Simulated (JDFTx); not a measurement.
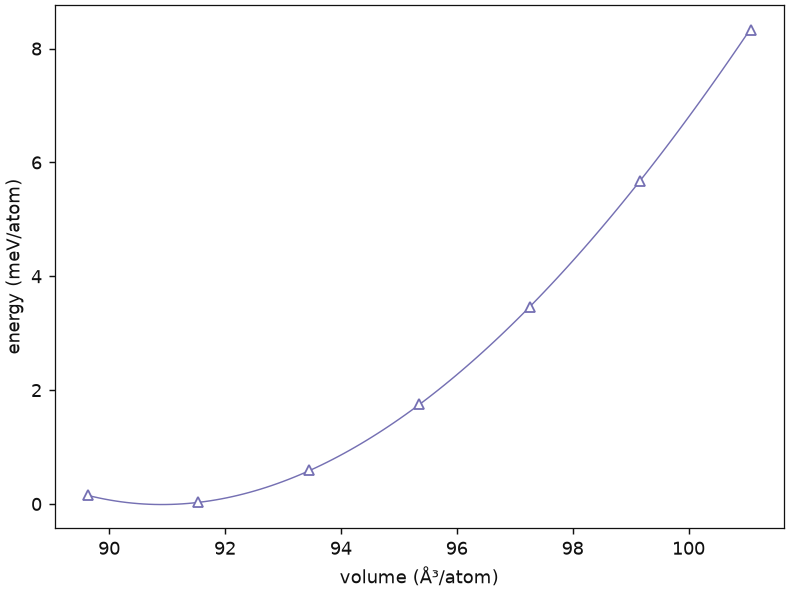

The plot gives the computed energy against volume for Rb, space group I4/mmm (No. 139).

Cell as given: a = 4.992 Å, b = 4.992 Å, c = 4.992 Å, α = 107.42°, β = 107.42°, γ = 113.66°; 1 atom.

Computed with JDFTx 1.7.0 (patched build): plane-wave DFT, no spin polarisation; energies at scaled volumes of the given cell, shape and fractions fixed, counted from the fit's minimum, third-order Birch-Murnaghan fit. Level: PBE.

k mesh 7×7×7; occupations Fermi–Dirac; smearing width 0.05 eV; potentials PseudoDojo SR PBE 0.5 standard; wave cutoff 625.9 eV; density cutoff 2503 eV.

What equilibrium volume and bulk modulus follow from the curve?

A third-order Birch–Murnaghan fit gives V0 = 90.91 Å³/atom, B0 = 2.8 GPa and B′ = 3.8.

Limits of the calculation: the atomic fractions, and in a volume scan the shape, are frozen while scaling, which makes layered, chain and framework solids too stiff.
